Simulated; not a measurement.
**Geometry relaxation, with input and output: NaSr$_{4}$B$_{3}$N$_{6}$ (part 1 of 2)**

The run: geometry relaxation of NaSr$_{4}$B$_{3}$N$_{6}$ (Im-3m, 14 atoms in the cell). Method and program: DFT, PBE, plane-wave PAW, default files, scalar-relativistic, no spin polarisation.

The structure derives from an entry of the Crystallography Open Database. It belongs to a series of runs on one base structure; here: ions relaxed at fixed cell.

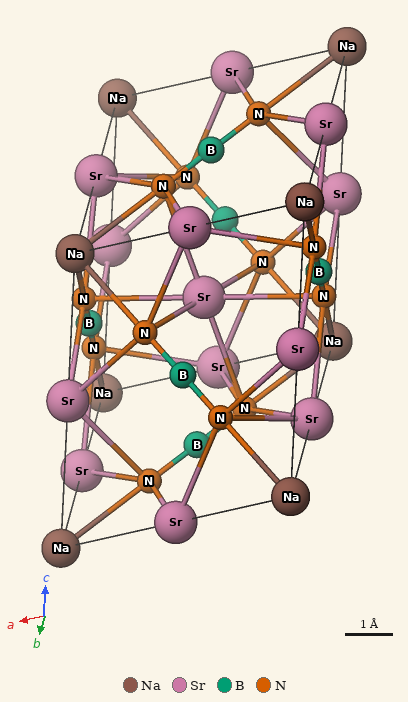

**Figure 1.** The starting structure (ball-and-stick view of the cell of the calculation, seen at an oblique angle).

### Input
```yaml
crystal:
  lattice:
    - [-3.784, 3.784, 3.784]
    - [3.784, -3.784, 3.784]
    - [3.784, 3.784, -3.784]
  atoms:
    - { symbol: Na, position: [0.0, 0.0, 0.0] }
    - { symbol: Sr, position: [0.5, 0.5, 0.5] }
    - { symbol: Sr, position: [0.5, 0.0, 0.0] }
    - { symbol: Sr, position: [0.0, 0.0, 0.5] }
    - { symbol: Sr, position: [0.0, 0.5, 0.0] }
    - { symbol: B, position: [0.0, 0.5, 0.5] }
    - { symbol: B, position: [0.5, 0.0, 0.5] }
    - { symbol: B, position: [0.5, 0.5, 0.0] }
    - { symbol: "N", position: [0.0, 0.325, 0.325] }
    - { symbol: "N", position: [0.325, 0.0, 0.325] }
    - { symbol: "N", position: [0.0, 0.675, 0.675] }
    - { symbol: "N", position: [0.675, 0.0, 0.675] }
    - { symbol: "N", position: [0.325, 0.325, 0.0] }
    - { symbol: "N", position: [0.675, 0.675, 0.0] }
kpoints:
  mp_grid: { grid: [5, 5, 5] }
scf:
  occupations: { method: fermi_dirac, width: 0.02 }
hamiltonian:
  xc: pbe
  pseudopotentials: { kind: paw }
output:
  forces: true
  stress: true
  populations: true
  efg:
    quadrupole_moments_barn: { Na: 0.104, Sr: 0.305, B: 0.04059, "N": 0.02044 }
    contact_densities: true
  write_density: true
  write_potential: true
  elf: true
  volumetric_format: npy
relax:
  f_tol: 0.02
  max_steps: 60
```

Machine: 1 thread of Arm Neoverse V2, 256 GiB of memory available, shared host.

Run as:
```bash
dft run input.yaml --threads 1 --pin off --max-ram 2560MiB --backend cpu --events-out ev --progress --plain --runs-dir out
```

### What the program printed
```
Warning: output.stress: scf.convergence.dr2_threshold = 1e-7 eV (the SCF's general default) is looser than the 1.4e-9 eV advised for a printed stress (1e-10 eV for each atom of the cell: 14). What an SCF threshold leaves in a stress goes as its square root, and in the free energy as the threshold itself, and one threshold admits the most on a small cell: of the crystals measured, under no hybrid functional and no lock of the moments, on runs that ended without the residual-converged pass, on stresses that held no estimate of that error, the worst erred by over 100 MPa in a component at 1e-7 eV an atom and by under 5 at 1e-10. Every solve of this run answers to scf.convergence.dr2_threshold, and the tensor of one is reported: a single SCF on the reported geometry and on this run's grids (its basis.xc_grid and basis.ecutrho_ratio typed), with scf.convergence.dr2_threshold at 1.4e-9 eV or tighter, prints it and tightens no other solve. Else set scf.convergence.dr2_threshold to 1.4e-9 eV or tighter. The threshold is an SCF's pass mark: one that does not reach it within its budget of iterations ends unconverged, or closes short of it on a stop that the run arms, and scf.convergence.dr2_threshold's page says what that costs each kind of run
Sr: output.efg is read without spin–orbit coupling, which moves field gradients at and beside such atoms by some per cent and up to a factor of two; PAW files take it under magnetization.noncollinear and magnetization.spin_orbit
Engine: dft, aarch64-unknown-linux-gnu
Pseudopotentials: kind: paw
Pseudopotential: Na, paw, valence charge 9, recommended cutoff 420 eV (normal), Na.paw
Pseudopotential: Sr, paw, valence charge 10, recommended cutoff 420 eV (normal), Sr.paw
Pseudopotential: B, paw, valence charge 3, recommended cutoff 420 eV (normal), B.paw
Pseudopotential: N, paw, valence charge 5, recommended cutoff 420 eV (normal), N.paw
Functional definition: PBE
  parameter kappa = 0.804
  parameter beta = 0.06672455060314922
  exchange = pbe_x(kappa = kappa, mu = beta*pi^2/3)
  correlation = pbe_c(beta = beta)
Crystal: 14 atoms, lattice volume = 216.727 Å³
Basis set: ecut = 420 eV, 4189 PW (Γ), exchange–correlation on 90×90×90 points (8 copies of the dense FFT grid, shifted against one another)
Bands: 58, of which v1, the nominal top of the filled ones, is band 44 counted from 1 (43 counted from 0)
Symmetry: 48 space group operations
Space group: Im-3m (ITA 229), of the structure as read, at distance tolerance 6.0e-5 Å
k-points: 10 of 125
Non-local potential: Na, projectors of the file, l = 0: 3, l = 1: 2, l = 2: 1
Non-local potential: Sr, projectors of the file, l = 0: 3, l = 1: 2, l = 2: 2
Non-local potential: B, projectors of the file, l = 0: 2, l = 1: 2, l = 2: 1
Non-local potential: N, projectors of the file, l = 0: 2, l = 1: 2, l = 2: 1
PAW form: soft (Blöchl's): semilocal exchange-correlation on the pseudo side does not see the compensation charge
PAW one-centre angular grid: Na, 110 points (default); XC on 64 Gauss nodes
PAW one-centre angular grid: Sr, 110 points (default); XC on 64 Gauss nodes
PAW one-centre angular grid: B, 110 points (default); XC on 64 Gauss nodes
PAW one-centre angular grid: N, 110 points (default); XC on 64 Gauss nodes
Initial density: superposition of atomic densities (neutral atoms: chi_scale 0, normalization atom), corrected by the library's trained network
Initial wavefunctions: pseudopotential atomic-orbital guess
Functional: x = pbe(κ = 0.804, μ = 0.2195149727645171), c = pbe(β = 0.06672455060314922)
SCF iter   1: F=—  HF=-18449.719878 eV  |F-HF|=—  |Δ(HF+E_count)|=         —  Δρ=7.37e-4  dr2=6.53e-4  ethr=1.77e-3  ⟨swp⟩=11.4  Hψ=3378  notcnv=0  defer=7
preconditioner: auto → Resta (q_TF=auto, 2.348 Å⁻¹)  ε∞=3.2  [insulator: Δε(μ)=2.102 eV  Ē_g=14.914 eV  σ=0.020 eV  W_gap=1.00  n_scr=42 (ndim 8)  ℏωp=22.3 eV  f_vac=0.000  D(μ)=0.00/eV (n_scr^D=0)  ε∞_Penn≈3.2]
SCF iter   2: F=—  HF=-18449.722866 eV  |F-HF|=—  |Δ(HF+E_count)|=   2.99e-3  Δρ=3.89e-4  dr2=2.33e-4  ethr=7.42e-7  ⟨swp⟩=3.5  Hψ=1568  notcnv=0  defer=61
SCF iter   3: F=—  HF=-18449.723923 eV  |F-HF|=—  |Δ(HF+E_count)|=   1.06e-3  Δρ=1.91e-4  dr2=4.83e-5  ethr=2.65e-7  ⟨swp⟩=2.0  Hψ=754  notcnv=0  defer=61
SCF iter   4: F=—  HF=-18449.724097 eV  |F-HF|=—  |Δ(HF+E_count)|=   1.74e-4  Δρ=7.02e-5  dr2=7.71e-6  ethr=1.14e-8  ⟨swp⟩=9.3  Hψ=4555  notcnv=0
iter 5 did not close the SCF: its close was put off for the readings that it lacked (scf_convergence_deferred on its scf_iter line)
SCF iter   5: F=-18449.724138 eV  HF=-18449.724136 eV  |F-HF|=1.81e-6  |Δ(HF+E_count)|=   3.83e-5  Δρ=2.17e-5  dr2=1.28e-6  ethr=8.76e-9  ⟨swp⟩=2.0  Hψ=871  notcnv=0  defer=66
SCF iter   6: F=-18449.724138 eV  HF=-18449.724138 eV  |F-HF|=9.30e-8  |Δ(HF+E_count)|=   2.27e-6  Δρ=7.76e-6  dr2=2.25e-7  ethr=1.45e-9  ⟨swp⟩=7.9  Hψ=4014  notcnv=0
SCF 1 converged in 6 iterations: F = -18449.724138 eV  dr2 = 2.25e-7
  greatest PAW one-centre occupation: 0.999 electrons in one spin orbital (limit 2), on the Na atom at site 0 (counted from 0), in its partial waves of l = 0
relax step   1: F+E_penalty+E_count = -18449.72413793 eV  Δ(F+E_penalty+E_count) = +0.000e0 eV  max|allowed force component| = 1.381e0 eV/Å  Δτ_max = 0.0000 Å  (6 SCF iters, dr2 threshold 1.00e-5 eV, accepted)
Initial density: handed on by an earlier stage of this run
Initial wavefunctions: those handed on with the density
iter 1 solved again at ethr=3.30e-5 eV; its pass at ethr=3.10e-3 eV (dr2=2.91e-2 eV) is discarded
SCF iter   1: F=—  HF=-18449.821409 eV  |F-HF|=—  |Δ(HF+E_count)|=         —  Δρ=3.36e-3  dr2=3.06e-2  ethr=3.30e-5  ⟨swp⟩=2.1  Hψ=1719  notcnv=0  defer=66
preconditioner: auto → Resta (q_TF=auto, 2.348 Å⁻¹)  ε∞=3.3  [insulator: Δε(μ)=2.068 eV  Ē_g=14.851 eV  σ=0.020 eV  W_gap=1.00  n_scr=42 (ndim 8)  ℏωp=22.3 eV  f_vac=0.000  D(μ)=0.00/eV (n_scr^D=0)  ε∞_Penn≈3.3]
SCF iter   2: F=—  HF=-18449.812562 eV  |F-HF|=—  |Δ(HF+E_count)|=   8.85e-3  Δρ=1.14e-3  dr2=2.41e-3  ethr=3.30e-5  ⟨swp⟩=3.0  Hψ=856  notcnv=0  defer=66
SCF iter   3: F=—  HF=-18449.812019 eV  |F-HF|=—  |Δ(HF+E_count)|=   5.43e-4  Δρ=3.66e-4  dr2=2.53e-4  ethr=2.74e-6  ⟨swp⟩=2.0  Hψ=740  notcnv=0  defer=66
SCF iter   4: F=—  HF=-18449.811991 eV  |F-HF|=—  |Δ(HF+E_count)|=   2.86e-5  Δρ=1.38e-4  dr2=2.96e-5  ethr=1.14e-7  ⟨swp⟩=10.1  Hψ=4727  notcnv=0
SCF iter   5: F=-18449.811991 eV  HF=-18449.811990 eV  |F-HF|=9.67e-8  |Δ(HF+E_count)|=   3.01e-7  Δρ=1.79e-5  dr2=1.09e-6  ethr=3.36e-8  ⟨swp⟩=11.0  Hψ=4962  notcnv=0
SCF 2 converged in 5 iterations: F = -18449.811991 eV  dr2 = 1.09e-6
relax step   2: F+E_penalty+E_count = -18449.81199050 eV  Δ(F+E_penalty+E_count) = -8.785e-2 eV  max|allowed force component| = 3.280e-1 eV/Å  Δτ_max = 0.0173 Å  (5 SCF iters, dr2 threshold 1.00e-4 eV, accepted)
SCF iter   1: F=—  HF=-18449.818274 eV  |F-HF|=—  |Δ(HF+E_count)|=         —  Δρ=1.06e-3  dr2=3.03e-3  ethr=3.52e-5  ⟨swp⟩=3.2  Hψ=1100  notcnv=0  defer=66
preconditioner: auto → Resta (q_TF=auto, 2.348 Å⁻¹)  ε∞=3.3  [insulator: Δε(μ)=2.085 eV  Ē_g=14.849 eV  σ=0.020 eV  W_gap=1.00  n_scr=42 (ndim 8)  ℏωp=22.3 eV  f_vac=0.000  D(μ)=0.00/eV (n_scr^D=0)  ε∞_Penn≈3.3]
SCF iter   2: F=—  HF=-18449.817617 eV  |F-HF|=—  |Δ(HF+E_count)|=   6.58e-4  Δρ=3.57e-4  dr2=2.39e-4  ethr=3.45e-6  ⟨swp⟩=2.0  Hψ=840  notcnv=0  defer=66
SCF iter   3: F=—  HF=-18449.817564 eV  |F-HF|=—  |Δ(HF+E_count)|=   5.23e-5  Δρ=1.14e-4  dr2=2.57e-5  ethr=2.71e-7  ⟨swp⟩=2.0  Hψ=727  notcnv=0  defer=66
SCF iter   4: F=-18449.817561 eV  HF=-18449.817562 eV  |F-HF|=4.35e-7  |Δ(HF+E_count)|=   2.61e-6  Δρ=4.38e-5  dr2=3.29e-6  ethr=7.64e-9  ⟨swp⟩=11.7  Hψ=4843  notcnv=0
SCF 3 converged in 4 iterations: F = -18449.817561 eV  dr2 = 3.29e-6
relax step   3: F+E_penalty+E_count = -18449.81756127 eV  Δ(F+E_penalty+E_count) = -5.571e-3 eV  max|allowed force component| = 1.067e-2 eV/Å  Δτ_max = 0.0055 Å  (4 SCF iters, dr2 threshold 6.73e-6 eV, accepted)
iter 1 solved again at ethr=3.73e-9 eV; its pass at ethr=3.10e-3 eV (dr2=3.28e-6 eV) is discarded
SCF iter   1: F=—  HF=-18449.817538 eV  |F-HF|=—  |Δ(HF+E_count)|=         —  Δρ=4.38e-5  dr2=3.28e-6  ethr=3.73e-9  ⟨swp⟩=1.0  Hψ=1422  notcnv=0  defer=66
preconditioner: auto → Resta (q_TF=auto, 2.348 Å⁻¹)  ε∞=3.2  [insulator: Δε(μ)=2.096 eV  Ē_g=14.855 eV  σ=0.020 eV  W_gap=1.00  n_scr=42 (ndim 8)  ℏωp=22.3 eV  f_vac=0.000  D(μ)=0.00/eV (n_scr^D=0)  ε∞_Penn≈3.2]
SCF iter   2: F=—  HF=-18449.817562 eV  |F-HF|=—  |Δ(HF+E_count)|=   2.38e-5  Δρ=2.29e-5  dr2=1.18e-6  ethr=3.73e-9  ⟨swp⟩=1.4  Hψ=571  notcnv=0  defer=66
SCF iter   3: F=—  HF=-18449.817562 eV  |F-HF|=—  |Δ(HF+E_count)|=   2.00e-7  Δρ=8.82e-6  dr2=1.49e-7  ethr=1.34e-9  ⟨swp⟩=2.0  Hψ=704  notcnv=0  defer=66
SCF iter   4: F=-18449.817562 eV  HF=-18449.817562 eV  |F-HF|=8.32e-9  |Δ(HF+E_count)|=   1.08e-9  Δρ=2.76e-6  dr2=1.59e-8  ethr=1.14e-10  ⟨swp⟩=9.1  Hψ=3576  notcnv=0
SCF 4 converged in 4 iterations: F = -18449.817562 eV  dr2 = 1.59e-8
relax step   4: F+E_penalty+E_count = -18449.81756195 eV  Δ(F+E_penalty+E_count) = -6.806e-7 eV  max|allowed force component| = 1.135e-2 eV/Å  Δτ_max = 0.0000 Å  (4 SCF iters, accepted)
```

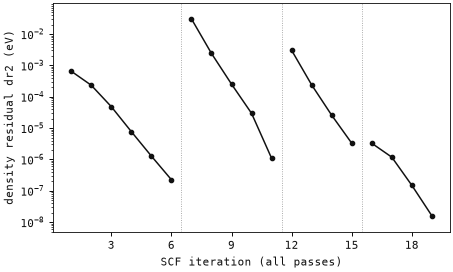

**Figure 2.** Convergence of the self-consistent field: density residual dr2 against the SCF iteration. The dotted lines part the SCF passes of the relaxation: geometry steps, rejected trials and re-solves on a re-selected basis. The passes take 6, 5, 4 and 4 iterations.

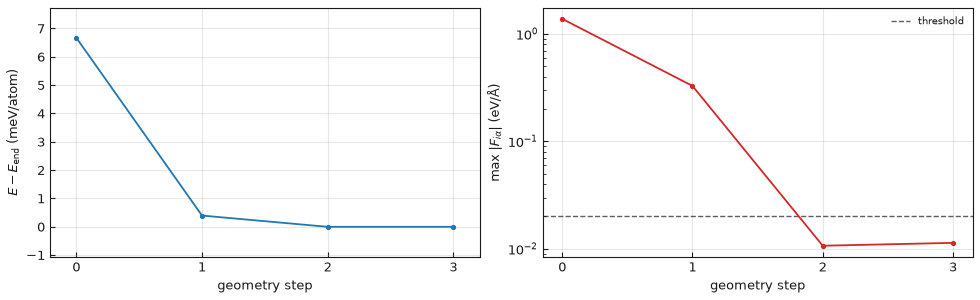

**Figure 3.** Progress of the relaxation, step by step (the first geometry is step 0 here and step 1 in the log).

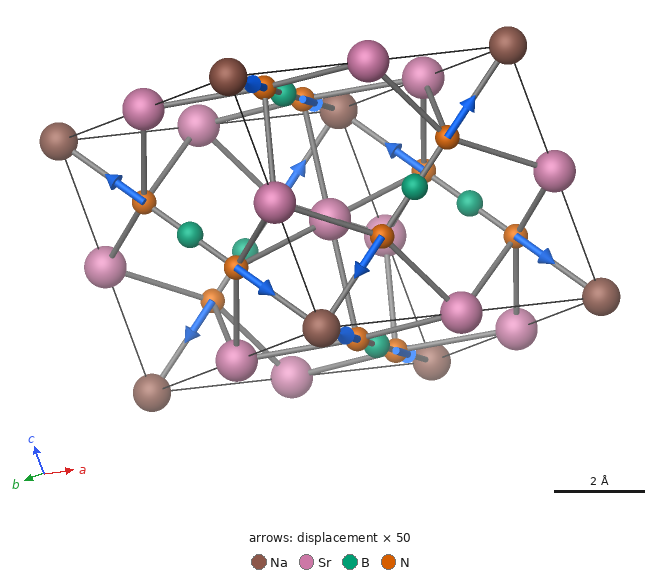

**Figure 4.** The starting structure with the displacements as blue arrows, magnified 50 times (ball-and-stick view of the cell of the calculation, seen at an oblique angle). The largest moves, 0.023 Å, are those of N9, N10, N11, N12, N13 and N14. Sr and B and Na stay in place. The cell doesn't change. Among the contacts that change: B6–N11 1.324 → 1.347 Å, Na1–N10 2.460 → 2.437 Å, Sr2–N10 2.735 → 2.731 Å. The space group stays Im-3m (No. 229). The energy falls by 6.7 meV per atom in 3 geometry steps. Largest force component: 1.4 eV/Å at the start, 0.011 eV/Å at the end. (Atoms are counted from 1 in the order of the input.)

```
NSCF: frozen V_eff on 10 k-points
the band table was solved once a step of the walk had ended and its energy, with any forces and stress, was formed, with the checks that follow a solve (3213 applications of the Hamiltonian). They found nothing against the state; the energy, forces and stress were not computed again (output.eigenvalues in the input reference)
SCF converged after 4 iterations
Free energy (F): -18449.817562 eV
Harris-Foulkes:  -18449.817562 eV  (|F-HF|=8.32e-9)
Internal energy: -18449.817562 eV  (E = F + TS)
E sigma→0 (E₀):  -18449.817562 eV
Fermi energy:    7.926792 eV
--- Per-component energies (eV) ---
  E_band       = -517.597184
  E_kinetic    = 2033.154852
  E_local      = -5191.031764  (includes V_loc(G=0)·N_el)
  E_nonlocal   = 1237.381551
  E_hartree    = 1501.056259
  E_xc         = -1192.603318
  E_vxc        = -1274.569084  (∫ρ·V_xc dr)
  E_paw        = -12041.122601  (= ΣΔE_a)
  E_vpaw       = -324.649486  (= ΣTr[D̂ρ^β])
  E_aug_tail   = 0.000505  (compensation charges beyond the density's cutoff)
  E_ewald      = -4796.653046
  E_smearing   = -0.000000  (= −TS)
  E_closure    = -0.000000  (closes the sum)
  Σ components = -18449.817562   (vs F -18449.817562, Δ=0.00e0)
--- Forces (eV/Å), atoms counted from 1 ---
  atom   1  Na    -0.00000000     0.00000000     0.00000000
  atom   2  Sr    -0.00000000     0.00000000    -0.00000000
  atom   3  Sr    -0.00000000     0.00000000     0.00000000
  atom   4  Sr    -0.00000000     0.00000000     0.00000000
  atom   5  Sr    -0.00000000     0.00000000     0.00000000
  atom   6  B     -0.00000000    -0.00000000     0.00000000
  atom   7  B      0.00000000     0.00000000    -0.00000000
  atom   8  B      0.00000000     0.00000000     0.00000000
  atom   9  N     -0.01135208    -0.00000000    -0.00000000
  atom  10  N      0.00000000    -0.01135208     0.00000000
  atom  11  N      0.01135208     0.00000000    -0.00000000
  atom  12  N     -0.00000000     0.01135208    -0.00000000
  atom  13  N     -0.00000000    -0.00000000    -0.01135208
  atom  14  N      0.00000000     0.00000000     0.01135208
  max |Σ_I F_I| component: 4.28e-17 eV/Å
--- Stress (GPa, compression-positive) ---
        0.432324      -0.000000       0.000000
        0.000000       0.432324      -0.000000
        0.000000      -0.000000       0.432324
  P = ⅓ Tr σ = 0.4323 GPa (4.323 kbar)
```
